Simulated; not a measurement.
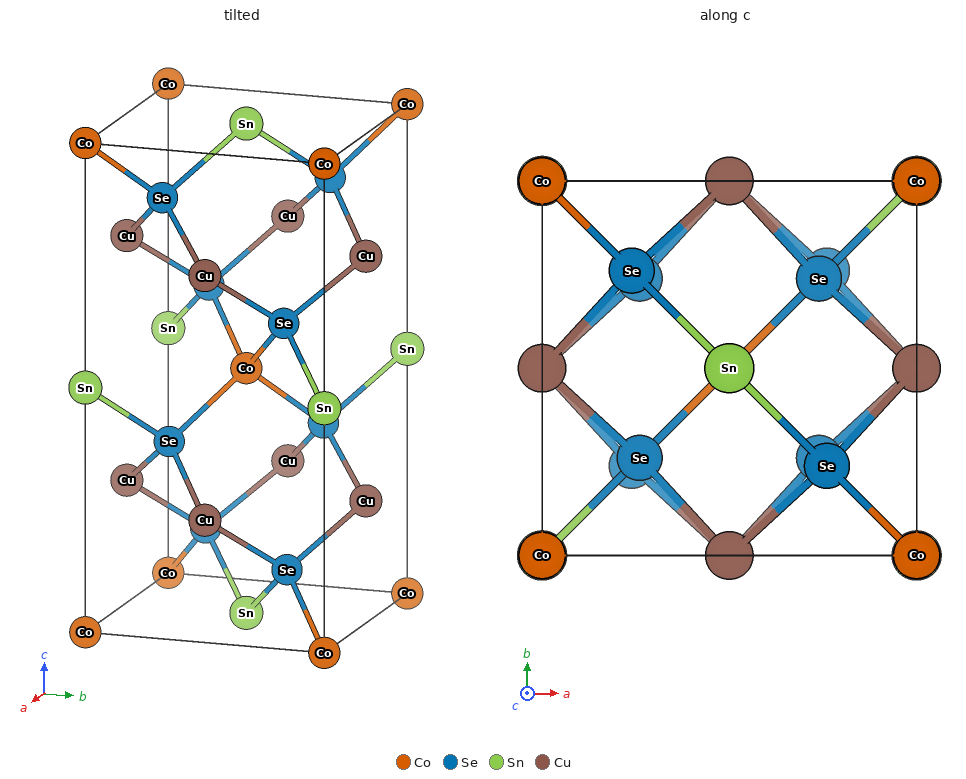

Drawn in the ball-and-stick manner and seen slightly off an axis and along the c axis. Thin lines show the conventional unit cell, with boundary atoms drawn in all their periodic places.

Size of the cell: a = 5.67 Å, b = 5.67 Å, c = 11.31 Å, α = 90.00°, β = 90.00°, γ = 90.00°.

Formula?

Answer. CoCu$_{2}$SnSe$_{4}$. The cell holds 2 Co, 4 Cu, 2 Sn, 8 Se, counting shared atoms by their share.

What kind of lattice is this?

Answer. Body-centred tetragonal.

Name the space group.

Answer. I-42m (No. 121), with Co on 2a, Se on 8i, Sn on 2b and Cu on 4d.

Its origin is a structure as deposited in the Crystallography Open Database. Earlier steps of the study may have refined or changed the cell and positions. A calculation with the program used it as input.

Timing: the run behind this (8 atoms in its input) took 2.9 min (wall time) on 4 threads of Arm Neoverse V1, with a peak memory of 2.5 GiB. The host was shared, and the program was a development build.
